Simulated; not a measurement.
# Single-point calculation, with input and output: CoO (charge −0.5) (part 1 of 2)

CoO (R3m, 4 atoms in the cell, total charge −0.5), computed with DFT PBE+U, scalar-relativistic, plane waves, PAW, Ueff = 3.32 eV on Co d, spin-polarised.

The structure derives from a Materials Project entry. Figures and captions count atoms from 1; the log counts them from 0 in places.

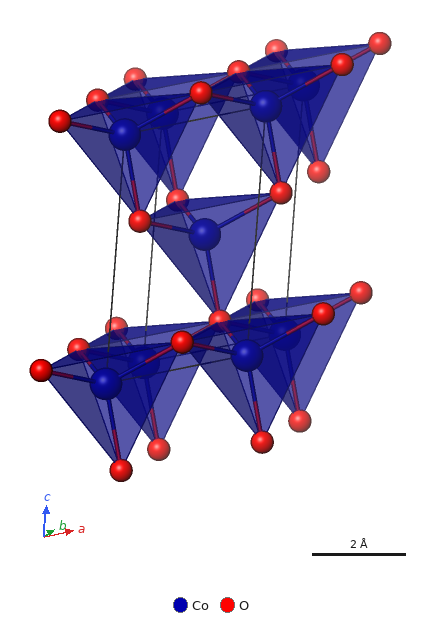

The input geometry (polyhedral view of the cell of the calculation, seen slightly off an axis; polyhedra are completed across the faces of the cell).

Summary

- outcome: converged
- space group (tolerance 0.01 Å): R3m (160)
- electrons treated: 46.500
- free energy: −11376.9583 eV
- Fermi energy: 12.431 eV
- gap on the k-point mesh: none (metallic)
- net moment of the cell: 0.00 μB
- integrated absolute moment: 5.16 μB
- pressure: 6.88 GPa
- largest force (length of the vector): 0.450 eV/Å
- hardware: 2 threads of Arm Neoverse N1, 98 GiB of memory available, shared host
- wall time: 6.7 min (CPU time 13 min)
- peak memory: 1.8 GiB

Remarks

The electronic state found may not be the lowest one. Notes on the run: the search outside the symmetry group is no proof of a minimum; another magnetic order may lie lower; the k-point mesh lowers the symmetry that the run can use.

Input file
```yaml
crystal:
  lattice:
    - [-1.6022198417, 2.7751261707, 0.0]
    - [-3.2044396834, 0.0, 0.0]
    - [-1.6022198417, 0.9250420569, 5.1329417806]
  atoms:
    - { symbol: Co, position: [0.00051227, 0.00051227, 0.99846319], spin: -2.33 }
    - { symbol: Co, position: [0.50050941, 0.50050941, 0.49847177], spin: 2.33 }
    - { symbol: O, position: [0.62450447, 0.62450447, 0.12648659], spin: -0.09 }
    - { symbol: O, position: [0.1244745, 0.1244745, 0.6265765], spin: 0.09 }
magnetization:
  spin_polarized: true
total_charge: -0.5
basis:
  ecutwfc: 500
  fft_grid_basis: typed
kpoints:
  mp_grid: { grid: [12, 12, 10] }
hamiltonian:
  xc: pbe
  hubbard: { sites: [{ species: Co, l: d, u_eff: 3.32 }] }
  pseudopotentials: { kind: paw }
scf:
  occupations: { method: gaussian, width: 0.05 }
output:
  forces: true
  stress: true
  eigenvalues: true
  bader: true
  write_density: true
  volumetric_format: npy
  populations: true
```

Launch command:
```bash
dft run input.yaml --threads 2 --pin off --max-ram 4096MiB --backend cpu --events-out ev --progress --plain --runs-dir out
```

Log
```
Warning: crystal.symmetry: narrowed to the stabiliser of the k-point mesh — unitary ops 6 → 2; excluded 4 operations that carry a point of the 12×12×10 mesh (shift [0, 0, 0]) off the mesh (the run samples exactly the mesh kpoints.mp_grid names, as under crystal.symmetry.detect: false, and its converged state has the mesh's symmetry, not the crystal's; ε∞, the Born charges and the force constants of a linear response (`dielectric:` by the response, `phonons.method: dfpt`) are averaged over those of the crystal's operations that the state keeps within a tolerance, where `mesh_tensors`, `unaveraged_element` or `gamma_mean_max_change_ev_ang2` stands beside them; a row that `dielectric.field_direction` solves alone is averaged likewise, with nothing beside; a Γ-centred mesh of equal divisions is mapped onto itself by every operation and keeps the whole group, as does a half-shifted one under kpoints.further_shifts: images)
Co: projections on atomic orbitals take those of the free atom [Ne] 3s2 3p6 3d7 4s2, of charge +0.00 (hamiltonian.pseudopotentials.projection_atoms); the dataset's partial waves leave at most 1.4e-6 of an orbital's norm unspanned inside its sphere
O: projections on atomic orbitals take those of the free atom [He] 2s2 2p4, of charge +0.00 (hamiltonian.pseudopotentials.projection_atoms); the dataset's partial waves leave at most 1.9e-8 of an orbital's norm unspanned inside its sphere
Engine: dft, aarch64-unknown-linux-gnu
Pseudopotentials: kind: paw
Pseudopotential: Co, paw, valence charge 17, recommended cutoff 420 eV (normal), Co.paw
Pseudopotential: O, paw, valence charge 6, recommended cutoff 420 eV (normal), O.paw
Functional definition: PBE
  parameter kappa = 0.804
  parameter beta = 0.06672455060314922
  exchange = pbe_x(kappa = kappa, mu = beta*pi^2/3)
  correlation = pbe_c(beta = beta)
Crystal: 4 atoms, lattice volume = 45.646 Å³
Basis set: ecut = 500 eV, 1141 PW (Γ), exchange–correlation on 48×48×80 points (8 copies of the dense FFT grid, shifted against one another)
Bands: 31, of which v1, the nominal top of the filled ones, is band 23 counted from 1 (22 counted from 0)
Symmetry: 2 space group operations
k-points: 398 of 1440 (time reversal used)
Non-local potential: Co, projectors of the file, l = 0: 3, l = 1: 2, l = 2: 3, l = 3: 1
Non-local potential: O, projectors of the file, l = 0: 2, l = 1: 2, l = 2: 1
PAW form: soft (Blöchl's): semilocal exchange-correlation on the pseudo side does not see the compensation charge
PAW one-centre angular grid: Co, 590 points (default); XC on 64 Gauss nodes
PAW one-centre angular grid: O, 110 points (default); XC on 64 Gauss nodes
Initial density: superposition of atomic densities (chi_scale 0.1, normalization cell, long waves kept (reshape's long-wave potential 0.00 eV rms))
Starting moments: Σ|m| = 4.84 μB on 4 of 4 sites
Initial wavefunctions: pseudopotential atomic-orbital guess
Functional: x = pbe(κ = 0.804, μ = 0.2195149727645171), c = pbe(β = 0.06672455060314922)
SCF iter   1: F=—  HF=-11375.794248 eV  |F-HF|=—  |Δ(HF+E_count)|=         —  Δρ=9.94e-2 (↑9.93e-2 ↓9.94e-2)  dr2=1.34e1  dr2_m=4.55e-1  M=-0.002 μB ∫|m|=4.047 μB  β_m=0.30  ethr=3.10e-3  ⟨swp⟩=5.5  Hψ=91887  notcnv=0  defer=45
preconditioner: auto → Kerker (q_TF=auto, 2.737 Å⁻¹)  [metal: Δε(μ)=0.001 eV  Ē_g=11.466 eV  σ=0.050 eV  W_gap=0.01  n_scr=16 (ndim 8)  ℏωp=30.4 eV  f_vac=0.000  D(μ)=4.89/eV (n_scr^D=60)]
spin=Collinear: Kerker preconditioning applied to the charge; magnetization (m = ρ↑ − ρ↓) channel mixes plain (no charge-response kernel on spin).
SCF iter   2: F=—  HF=-11374.825829 eV  |F-HF|=—  |Δ(HF+E_count)|=   9.68e-1  Δρ=4.43e-2 (↑4.40e-2 ↓4.43e-2)  dr2=6.12e-1  dr2_m=3.91e-1  M=0.003 μB ∫|m|=4.731 μB  β_m=1.00  ethr=3.10e-3  ⟨swp⟩=3.0  Hψ=57304  notcnv=0  defer=2186
SCF iter   3: F=—  HF=-11375.493258 eV  |F-HF|=—  |Δ(HF+E_count)|=   6.67e-1  Δρ=2.71e-2 (↑2.71e-2 ↓2.69e-2)  dr2=4.42e-1  dr2_m=3.13e-2  M=-0.005 μB ∫|m|=4.865 μB  β_m=0.30  ethr=1.32e-3  ⟨swp⟩=3.0  Hψ=53502  notcnv=0  defer=2210
SCF iter   4: F=—  HF=-11376.052713 eV  |F-HF|=—  |Δ(HF+E_count)|=   5.59e-1  Δρ=1.47e-2 (↑1.20e-2 ↓1.47e-2)  dr2=4.92e-2  dr2_m=6.23e-2  M=0.034 μB ∫|m|=4.942 μB  β_m=0.30  ethr=9.50e-4  ⟨swp⟩=2.9  Hψ=41143  notcnv=0  defer=2210
SCF iter   5: F=—  HF=-11376.438560 eV  |F-HF|=—  |Δ(HF+E_count)|=   3.86e-1  Δρ=1.63e-2 (↑1.63e-2 ↓1.17e-2)  dr2=4.68e-2  dr2_m=6.92e-2  M=-0.035 μB ∫|m|=5.017 μB  β_m=0.30  ethr=1.06e-4  ⟨swp⟩=2.1  Hψ=38504  notcnv=0  defer=2238
SCF iter   6: F=—  HF=-11376.669064 eV  |F-HF|=—  |Δ(HF+E_count)|=   2.31e-1  Δρ=1.29e-2 (↑1.17e-2 ↓1.29e-2)  dr2=4.30e-2  dr2_m=5.11e-2  M=0.008 μB ∫|m|=5.054 μB  β_m=0.30  ethr=1.01e-4  ⟨swp⟩=2.0  Hψ=25568  notcnv=0  defer=2238
SCF iter   7: F=—  HF=-11376.796153 eV  |F-HF|=—  |Δ(HF+E_count)|=   1.27e-1  Δρ=1.01e-2 (↑7.96e-3 ↓1.01e-2)  dr2=2.05e-2  dr2_m=2.62e-2  M=0.029 μB ∫|m|=5.053 μB  β_m=0.30  ethr=9.24e-5  ⟨swp⟩=2.0  Hψ=48802  notcnv=0  defer=2239
SCF iter   8: F=—  HF=-11376.864790 eV  |F-HF|=—  |Δ(HF+E_count)|=   6.86e-2  Δρ=7.97e-3 (↑7.80e-3 ↓7.97e-3)  dr2=1.39e-3  dr2_m=2.55e-2  M=0.010 μB ∫|m|=5.090 μB  β_m=0.30  ethr=4.41e-5  ⟨swp⟩=2.1  Hψ=36040  notcnv=0  defer=2228
SCF iter   9: F=—  HF=-11376.904791 eV  |F-HF|=—  |Δ(HF+E_count)|=   4.00e-2  Δρ=6.91e-3 (↑6.91e-3 ↓6.63e-3)  dr2=2.31e-3  dr2_m=1.84e-2  M=0.005 μB ∫|m|=5.110 μB  β_m=0.30  ethr=2.99e-6  ⟨swp⟩=2.0  Hψ=44397  notcnv=0  defer=2228
SCF iter  10: F=—  HF=-11376.927929 eV  |F-HF|=—  |Δ(HF+E_count)|=   2.31e-2  Δρ=5.64e-3 (↑5.64e-3 ↓5.07e-3)  dr2=6.51e-4  dr2_m=1.17e-2  M=-0.002 μB ∫|m|=5.119 μB  β_m=0.30  ethr=2.99e-6  ⟨swp⟩=2.0  Hψ=39950  notcnv=0  defer=2228
Mixer restart at iter 10: flushing history
spin-set hold released at iteration 10 (site moments contracting): the magnetisation degrees of freedom join the quasi-Newton model from the next iteration; the mixer history was flushed
SCF iter  11: F=—  HF=-11376.940738 eV  |F-HF|=—  |Δ(HF+E_count)|=   1.28e-2  Δρ=4.62e-3 (↑4.62e-3 ↓4.57e-3)  dr2=7.59e-4  dr2_m=8.50e-3  M=0.002 μB ∫|m|=5.133 μB  β_m=0.59  ethr=1.40e-6  ⟨swp⟩=2.6  Hψ=37238  notcnv=0  defer=2228
SCF iter  12: F=—  HF=-11376.959238 eV  |F-HF|=—  |Δ(HF+E_count)|=   1.85e-2  Δρ=3.34e-3 (↑3.04e-3 ↓3.34e-3)  dr2=9.66e-3  dr2_m=1.29e-3  M=-0.037 μB ∫|m|=5.161 μB  β_m=0.53  ethr=1.40e-6  ⟨swp⟩=3.0  Hψ=54285  notcnv=0  defer=2228
SCF iter  13: F=—  HF=-11376.958374 eV  |F-HF|=—  |Δ(HF+E_count)|=   8.63e-4  Δρ=1.83e-3 (↑1.45e-3 ↓1.83e-3)  dr2=2.51e-3  dr2_m=3.71e-4  M=0.016 μB ∫|m|=5.169 μB  β_m=0.48  ethr=1.40e-6  ⟨swp⟩=2.0  Hψ=51279  notcnv=0  defer=2227
SCF iter  14: F=—  HF=-11376.958316 eV  |F-HF|=—  |Δ(HF+E_count)|=   5.88e-5  Δρ=5.19e-4 (↑4.09e-4 ↓5.19e-4)  dr2=2.54e-4  dr2_m=3.10e-5  M=-0.002 μB ∫|m|=5.169 μB  β_m=0.54  ethr=1.40e-6  ⟨swp⟩=2.1  Hψ=36752  notcnv=0  defer=2227
SCF iter  15: F=—  HF=-11376.958306 eV  |F-HF|=—  |Δ(HF+E_count)|=   9.95e-6  Δρ=2.66e-4 (↑2.49e-4 ↓2.66e-4)  dr2=4.92e-5  dr2_m=9.64e-6  M=-0.000 μB ∫|m|=5.167 μB  β_m=0.77  ethr=5.46e-7  ⟨swp⟩=2.2  Hψ=29156  notcnv=0  defer=2227
SCF iter  16: F=—  HF=-11376.958323 eV  |F-HF|=—  |Δ(HF+E_count)|=   1.73e-5  Δρ=3.14e-4 (↑3.14e-4 ↓1.98e-4)  dr2=6.95e-5  dr2_m=1.14e-5  M=0.002 μB ∫|m|=5.166 μB  β_m=0.88  ethr=1.06e-7  ⟨swp⟩=2.0  Hψ=32393  notcnv=0  defer=2227
SCF iter  17: F=—  HF=-11376.958324 eV  |F-HF|=—  |Δ(HF+E_count)|=   7.46e-7  Δρ=5.23e-5 (↑5.23e-5 ↓5.01e-5)  dr2=3.76e-6  dr2_m=2.32e-7  M=0.000 μB ∫|m|=5.166 μB  β_m=0.87  ethr=1.06e-7  ⟨swp⟩=2.4  Hψ=33421  notcnv=0  defer=2227
SCF iter  18: F=—  HF=-11376.958325 eV  |F-HF|=—  |Δ(HF+E_count)|=   7.49e-7  Δρ=1.13e-4 (↑1.13e-4 ↓8.48e-5)  dr2=8.97e-6  dr2_m=1.87e-6  M=-0.002 μB ∫|m|=5.166 μB  β_m=0.87  ethr=8.09e-9  ⟨swp⟩=2.0  Hψ=40145  notcnv=0  defer=2227
SCF iter  19: F=—  HF=-11376.958325 eV  |F-HF|=—  |Δ(HF+E_count)|=   6.08e-7  Δρ=9.62e-5 (↑8.49e-5 ↓9.62e-5)  dr2=1.00e-5  dr2_m=1.40e-6  M=-0.003 μB ∫|m|=5.166 μB  β_m=0.81  ethr=8.09e-9  ⟨swp⟩=2.1  Hψ=30431  notcnv=0  defer=2227
SCF iter  20: F=—  HF=-11376.958325 eV  |F-HF|=—  |Δ(HF+E_count)|=   4.37e-7  Δρ=3.73e-5 (↑3.52e-5 ↓3.73e-5)  dr2=1.12e-6  dr2_m=2.23e-7  M=-0.001 μB ∫|m|=5.166 μB  β_m=0.82  ethr=8.09e-9  ⟨swp⟩=2.0  Hψ=26909  notcnv=0  defer=2227
SCF iter  21: F=—  HF=-11376.958325 eV  |F-HF|=—  |Δ(HF+E_count)|=   1.37e-8  Δρ=1.79e-5 (↑1.79e-5 ↓1.67e-5)  dr2=2.56e-7  dr2_m=5.80e-8  M=-0.001 μB ∫|m|=5.166 μB  β_m=0.91  ethr=2.42e-9  ⟨swp⟩=1.0  Hψ=22448  notcnv=0  defer=2227
SCF iter  22: F=-11376.958325 eV  HF=-11376.958325 eV  |F-HF|=4.34e-8  |Δ(HF+E_count)|=   3.39e-9  Δρ=7.41e-6 (↑7.41e-6 ↓7.22e-6)  dr2=5.54e-8  dr2_m=7.70e-9  M=-0.001 μB ∫|m|=5.166 μB  ethr=2.15e-10  ⟨swp⟩=8.5  Hψ=97821  notcnv=0
SCF 1 converged in 22 iterations: F = -11376.958325 eV  dr2 = 5.54e-8
  greatest PAW one-centre occupation: 1.004 electrons in one spin orbital (limit 2), on the Co atom at site 1 (counted from 0), in its partial waves of l = 1
Initial density: read from a saved state, or passed on in memory by an earlier SCF of this step, an earlier step, the calling program or the single point that the run made first
Starting moments: Σ|m| = 4.84 μB on 4 of 4 sites; this step starts from the density that it was given
Initial wavefunctions: those read from a saved state, or passed on in memory by an earlier step or the calling program
iter 1 solved again at ethr=1.19e-10 eV; its pass at ethr=2.15e-6 eV (dr2=5.54e-8 eV) is discarded
```
